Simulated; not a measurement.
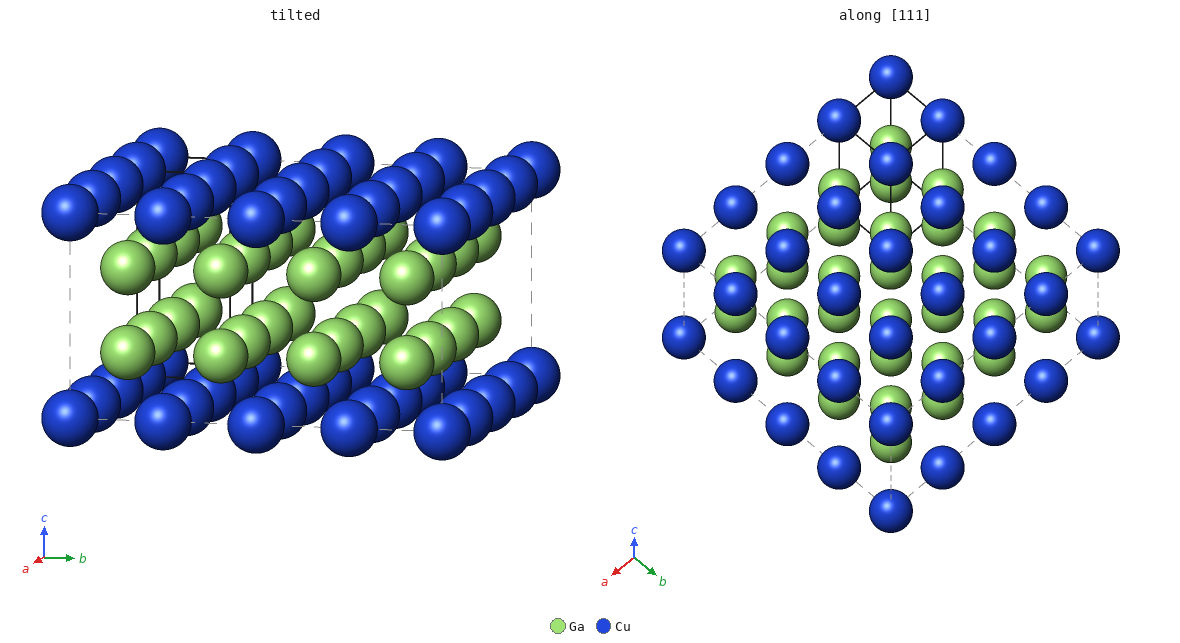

We look at a spheres-only model of the crystal slightly off an axis and along [111]. 4×4×1 cells are drawn; the solid outline is the conventional unit cell.

It has the composition Ga2Cu. Symmetry: P4/mmm (No. 123), primitive tetragonal lattice. The cell has 3 atoms, namely 2 Ga, 1 Cu.

The cell started as a structure as deposited in the Crystallography Open Database. It was relaxed with DFT PBEsol, scalar-relativistic, plane waves, PAW under a constraint or pressure on the cell, so some stress remains.

At this level of theory the run's own cell isn't at rest (compressed, at 60 GPa), so its distances can differ from those at equilibrium, the more so the softer the solid.

Time and hardware: the run behind this (3 atoms in its input) took 71 s on one thread of Arm Neoverse V2, with a peak memory of 0.47 GiB. The host was shared, and the program was a development build.
